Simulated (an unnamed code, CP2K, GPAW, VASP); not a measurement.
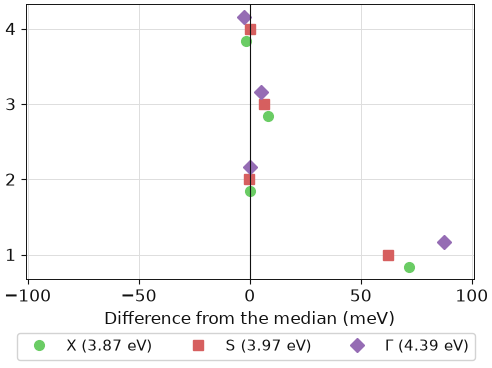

Lowest conduction level at each named k point, counted from the valence-band top at Γ, for ZrO₂, space group Pca2_1 (No. 29), 12 atoms in the cell; a = 5.26 Å, b = 5.07 Å, c = 5.08 Å, α = 90.00°, β = 90.00°, γ = 90.00°. Four programs ran PBE (no spin polarisation, no spin-orbit coupling) on the same cell and 4×4×4 k mesh. The plot shows each result less the median of the plane-wave runs, which the legend gives. In reduced coordinates of the cell that was run, X is (0, 0.5, 0) and S is (0, 0.5, 0.5). The cell is at 6 GPa in the unnamed code.

### The programs are the unnamed code, CP2K, GPAW and VASP. Which number lies farthest out, and which program is it likely to be?

Number 1, off by +88 meV at Γ; it is CP2K (local basis). The numbers: 1 CP2K; 2 VASP; 3 the unnamed code; 4 GPAW.

The plane-wave programs (unnamed code, VASP and GPAW) agree within 10 meV at these points. CP2K departs by up to +88 meV (at Γ).

| program | kind | valence electrons | X (eV) | S (eV) | Γ (eV) |
| --- | --- | --- | --- | --- | --- |
| CP2K | local basis | 96 | 3.945 | 4.034 | 4.477 |
| VASP | plane waves | 96 | 3.873 | 3.971 | 4.389 |
| unnamed code | plane waves | 96 | 3.881 | 3.978 | 4.394 |
| GPAW | plane waves | 96 | 3.871 | 3.971 | 4.386 |

Settings. POTENTIAL_UZH Zr GTH-PBE-q12, O GTH-PBE-q6; TZV2P-MOLOPT-PBE-GTH basis, Fermi-Dirac smearing of 0.05 eV (CP2K 2026.2). VASP PAW PBE potentials, release 64 (Zr_sv, O), 520 eV cutoff, Fermi-Dirac smearing of 0.05 eV (VASP 6.6.1). Unnamed-code PAW, 420 eV cutoff, Fermi-Dirac smearing of 0.05 eV (unnamed code). GPAW PAW data sets (gpaw-data 1.2.1), 800 eV cutoff, Fermi-Dirac smearing of 0.05 eV (GPAW 26.7.0).

LDA, GGA and most meta-GGA functionals understate gaps. The usual form of ZrO2 is monoclinic. CP2K: the basis of atomic orbitals isn't converged, which shifts gaps and empty levels.

Time and hardware:

|  | unnamed code | CP2K | GPAW | VASP |
| --- | --- | --- | --- | --- |
| wall time | 5.5 s | – | – | – |
| run on | 4 threads | 1 thread | 1 thread | 1 core |
| processor | Arm Neoverse V1 | Arm Neoverse V1 | Arm Neoverse V2 | Intel Xeon 6975P-C (Granite Rapids) |
| launch command | `dft run input.yaml --threads 4 --pin off --max-ram 11264MiB --backend cpu --events-out ev --progress --plain --runs-dir out` | `OMP_NUM_THREADS=1 cp2k.psmp -i zro2_bands.inp -o zro2_bands.out` | `OMP_NUM_THREADS=1 python run.py` | `mpirun -np 1 vasp_std > vasp.out` |

Each time is that of a single run on a shared host, so it is rough. A run may also have computed things that aren't shown. The unnamed code was a development build.
